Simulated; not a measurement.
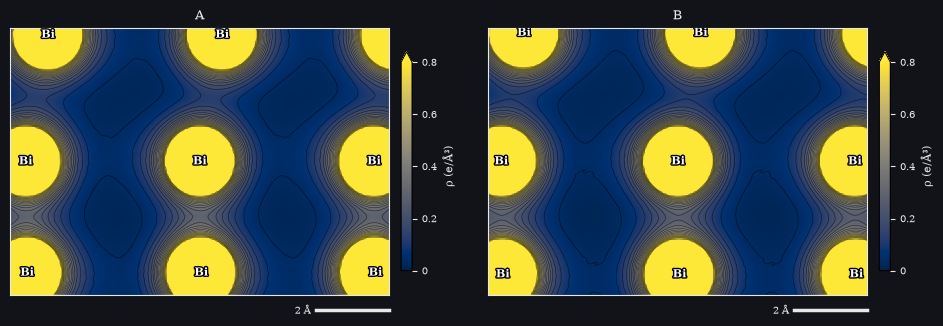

Bi. The valence electron density of two cells that differ in size, on the (101̄) plane of each (indices in the axes of the calculation cell), at one length scale and on one colour scale: B has 36.4 Å³ an atom and A 34.8.

Space group R-3m.

Method: DFT PBEsol, scalar-relativistic, plane waves, PAW.

What does the compression do to the bonding and the properties?

Answer. From the larger cell to the smaller, the shortest Bi–Bi contact goes from 3.10 to 3.05 Å, and the density at its midpoint from 0.28 to 0.29 e/Å³; the pressure goes from −1.8 to 0.3 GPa.

Of two timed runs behind this (PBEsol single point; inputs of 2 atoms), the shorter took 17 s of wall time and the longer 20 s, on one thread of Arm Neoverse V1. The hosts were shared, and the program was a development build.
